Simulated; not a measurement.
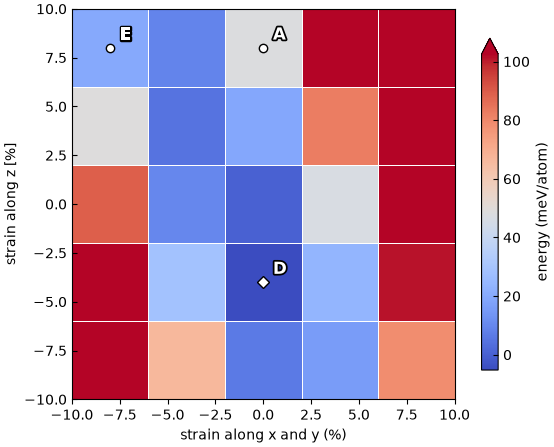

HfH2 (I4/mmm, No. 139; 3 atoms in the cell). The cell is strained homogeneously, by one strain along x and y and another along z, with fractional coordinates fixed (x along [1 0 0], z along [0 0 1] of the conventional cell). The first coordinate is: strain along x and y; the second: strain along z. The grid has 5 × 5 points. Points are written as (first, second). Energies: meV/atom, counted from the unstrained cell. The reference cell is the one listed in the database, not relaxed at this level. Level of theory: DFT PBEsol, scalar-relativistic, plane waves, PAW. Settings: cutoff 420 eV, k-mesh 20×20×20, gaussian smearing 0.15 eV, no spin polarisation.

The picture shows one coloured cell a grid point, one colour for all values above the top of the scale, lettered points.

Q: Rank the lettered points by energy, lowest first.

A: D (−5 meV/atom), E (20 meV/atom), A (48 meV/atom).
